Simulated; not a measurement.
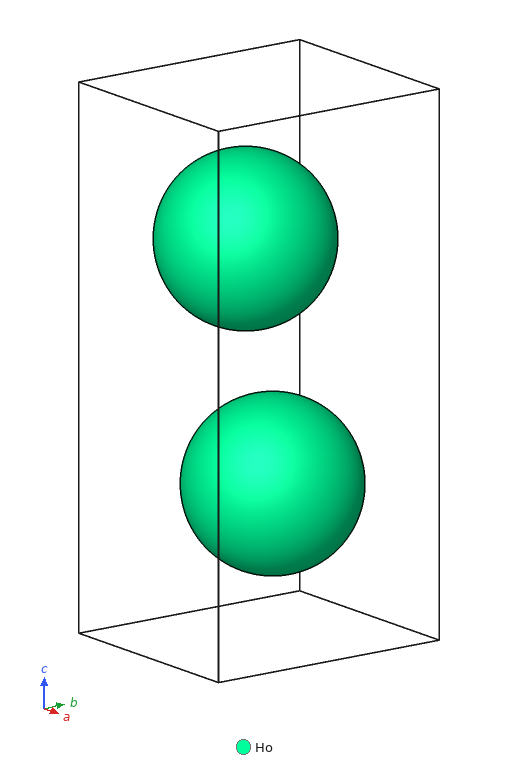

A spheres-only rendering, viewed slightly off an axis. The frame is the conventional unit cell; atoms at its boundary are shown with their periodic copies.

The lattice constants are a = 3.615 Å, b = 3.615 Å, c = 5.542 Å, α = 90.00°, β = 90.00°, γ = 120.00°.

Count the atoms in the cell.

Answer. 2 (holmium), counting shared atoms by their share.

Space group?

Answer. P6_3/mmc (No. 194), with Ho on 2c.

Name the structure type.

Answer. Hexagonal close-packed (Mg type).

Starting structure: a structure listed in the Materials Project. Earlier steps of the study may have refined or changed the cell and positions. It was the input of a calculation with the program.

Timing: the run behind this (2 atoms in its input) took 1.8 min of wall time on one thread (processor not recorded). The program was a development build.
